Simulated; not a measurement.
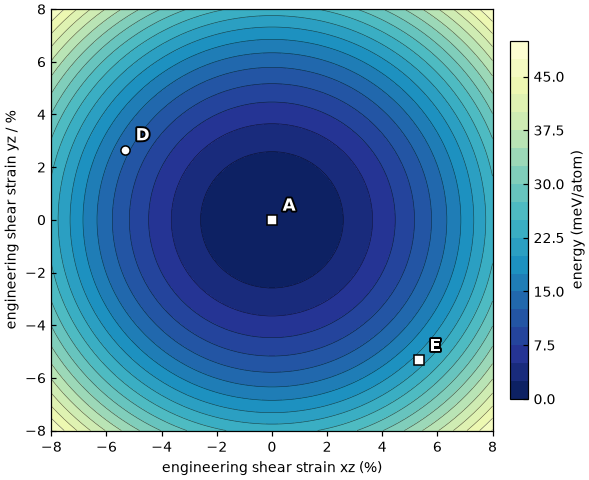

BeS (F-43m, No. 216; 2 atoms in the cell). 
- The energy is mapped over two homogeneous strains.
- First axis: engineering shear strain xz. Second axis: engineering shear strain yz.
- Relaxed at each point: the atoms inside the fixed cell.
- Grid: 7 × 7 points; 10 points were computed and 39 follow by symmetry.
- Points are written as (first, second).
- All energies are given in meV/atom relative to the lowest grid point.
- Level of theory: DFT PBE, scalar-relativistic, plane waves, PAW. Settings: cutoff 520 eV, k-mesh 8×8×8, gaussian smearing 0.05 eV, no spin polarisation.

In the figure: filled contours, lettered points. Between grid points the surface is interpolated.

Question: Which space group has the cell at each letter?

Answer: A: F-43m; D: P1; E: Cm.

Question: What kind of point is each of A, D, E: minimum, saddle, maximum or slope?

Answer: A: minimum; D: on a slope; E: on a slope. (In these two coordinates alone; a stationary point may lie a little off the grid point.)

Run time: the run behind this (2 atoms in its input) took 5.9 min on one thread of Arm Neoverse N1. The command was `dft run input.yaml --threads 1 --pin off --max-ram 2048MiB --backend cpu --events-out ev --progress --plain --runs-dir out`. The host was shared with other jobs. The program was a development build.
